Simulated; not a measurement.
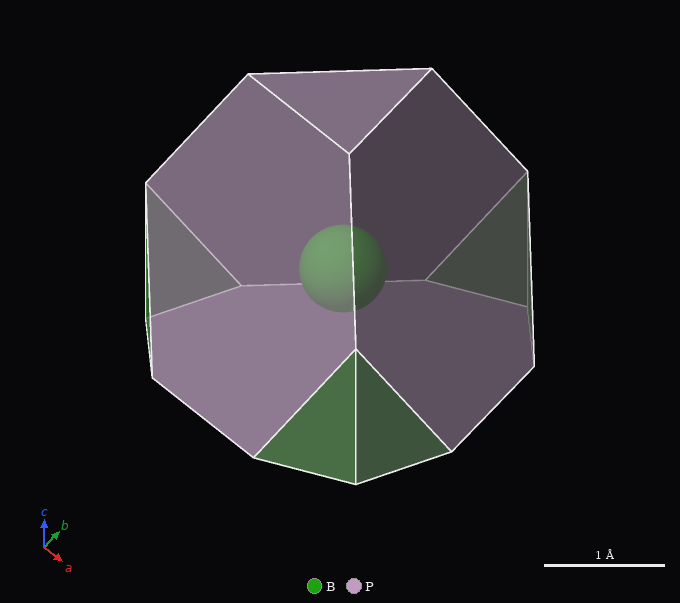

Voronoi–Dirichlet polyhedron, computed geometrically; every face belongs to one neighbour and no atomic radii are used. Central atom: B (2b) in BP; faces take the colour of the neighbour behind them. The structure is the input geometry of an electronic-structure calculation and need not be at equilibrium.

BP, space group P6_3mc (No. 186), a = 3.200 Å, b = 3.200 Å, c = 5.306 Å, α = 90.00°, β = 90.00°, γ = 120.00°

| site | Wyckoff | x | y | z |
| --- | --- | --- | --- | --- |
| B | 2b | 0.6667 | 0.3333 | 0.4996 |
| P | 2b | 0.6667 | 0.3333 | 0.1254 |

### Which neighbours share a face with the central atom?

5 P (92 % of the solid angle) and 6 B (8 % of the solid angle).

### What is the volume of this Voronoi cell?

11.8 Å³, equal to the mean volume per atom.

Run time: a run of the PBE single point behind this (16 atoms in its input) took 0.99 s of wall time on 4 threads of AMD EPYC 7R43 (Zen 3), with a peak memory of 0.38 GiB. The host was shared, and the program was a development build.
